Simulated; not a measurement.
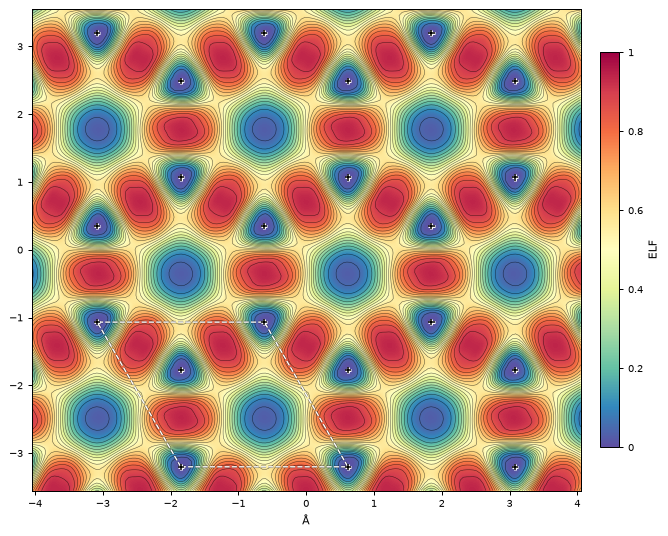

The electron localisation function on a plane through atoms (crosses mark nuclei in the plane).

Level of theory: DFT PBE+D3(BJ), scalar-relativistic, plane waves, PAW.

Candidates:
A. C, a = 2.46 Å, b = 2.46 Å, c = 6.74 Å, α = 90.00°, β = 90.00°, γ = 120.00°. Space group P6₃/mmc.
B. Ga4As4H3Cl (slab), a = 8.03 Å, b = 5.68 Å, c = 25.06 Å, α = 90.00°, β = 90.00°, γ = 90.00°. Relaxed with some atoms or directions held in place (force components of up to 0.5 eV/Å remain).

Which system is this?

Answer. Candidate A: C on the (001) plane of the conventional cell, which holds C. C–C (1.42 Å): the ELF peaks at about 0.95 between the atoms.

Timing: of two timed runs behind this, the shorter needed 48 s of wall time and the longer 53 s, on 1 to 4 threads of Arm Neoverse V2 or Intel Xeon 6975P-C (Granite Rapids). Shared hosts; development build.
